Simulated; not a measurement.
Consider WSe2.

The calculation's input:

```
crystal:
  lattice:
    - [3.2702124402, 0.0, 0.0]
    - [-1.6351062201, 2.832087049, 0.0]
    - [0.0, 0.0, 16.6611439352]
  atoms:
    - { symbol: W, position: [0.0, 0.0, 0.0] }
    - { symbol: Se, position: [0.3199702871, 0.6666666667, 0.1003991023] }
    - { symbol: Se, position: [0.3466963796, 0.6666666667, 0.8996008977] }
basis:
  ecutwfc: 420
kpoints:
  mp_grid: { grid: [9, 9, 2] }
hamiltonian:
  xc: pbesol
  pseudopotentials: { kind: paw, paw: { folder: soft_1 } }
scf:
  occupations: { method: gaussian, width: 0.05 }
output:
  forces: true
  stress: true
  eigenvalues: true
  write_density: true
  write_potential: true
  elf: true
  volumetric_format: npy
```

Command:

```sh
dft run input.yaml --threads 1 --pin off --max-ram 2048MiB --backend cpu --events-out ev --progress --plain --runs-dir out
```

Below, planes, directions and counts refer to the conventional cell (a = 3.27 Å, b = 5.66 Å, c = 16.66 Å, α = 90.00°, β = 90.00°, γ = 90.00°).

Space group C2; a cell that goes back to a database of computed crystals (as listed there, or changed since), not necessarily the ambient phase; not relaxed (largest force 0.4 eV/Å); PAW files of the earlier set (soft_1).

Computed with DFT PBEsol, scalar-relativistic, plane waves, PAW.

### What will maps of the valence pseudo-density and electron localisation function show?

W–Se (2.52 Å): ρ is about 0.56 e/Å³ halfway; the ELF is about 0.55 at the midpoint.
W–Se (2.52 Å): ρ at the midpoint is about 0.56 e/Å³; the ELF is about 0.55 at the midpoint.

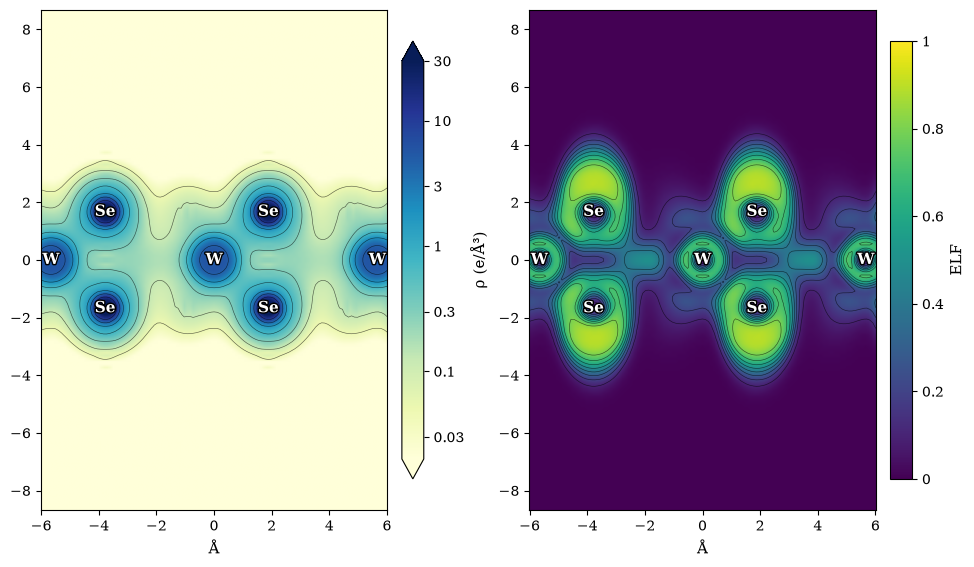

Computed valence pseudo-density and electron localisation function on the (100) plane of the conventional cell, in this order. 

The density is the valence pseudo-density of a PAW calculation; it isn't the true density close to the nuclei.

Time and hardware: the PBEsol single point behind this (3 atoms in its input) needed 53 s on one thread of Arm Neoverse N1, with a peak memory of 0.45 GiB. The host was shared, and the program was a development build.
